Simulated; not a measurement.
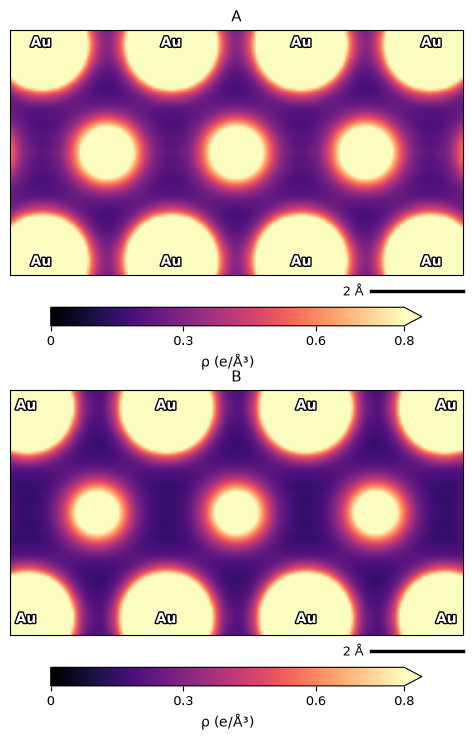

Au. The valence charge density (pseudo) of two cells that differ in size and shape, on the (010) plane of each (indices in the axes of the calculation cell), at one length scale and on one colour scale: B has 18.6 Å³ an atom and A 16.5.

Space group P6₃/mmc.

Computed with DFT PBEsol, scalar-relativistic, plane waves, PAW.

The density is the valence pseudo-density of a PAW calculation; it isn't the true density close to the nuclei.

The larger cell:

```
Au
1.0
     3.04500    0.00000    0.00000
    -1.52250    2.63705    0.00000
     0.00000    0.00000    4.63600
Au
2
Direct
  0.33333 0.66667 0.75000
  0.66667 0.33333 0.25000
```

The smaller cell: a = 2.827 Å, b = 2.827 Å, c = 4.758 Å, α = 90.00°, β = 90.00°, γ = 120.00°.

Q: What does the compression do to the bonding and the properties?

A: From the larger cell to the smaller, one Au–Au contact goes from 3.04 to 2.83 Å, and the density at its midpoint from 0.21 to 0.31 e/Å³; the pressure goes from −11 to 6 GPa.

Of two timed runs behind this (PBEsol single point; inputs of 2 atoms), the shorter needed 9.5 s of wall time and the longer 10 s, on one thread of Arm Neoverse V1. The hosts were shared with other jobs. The program was a development build.
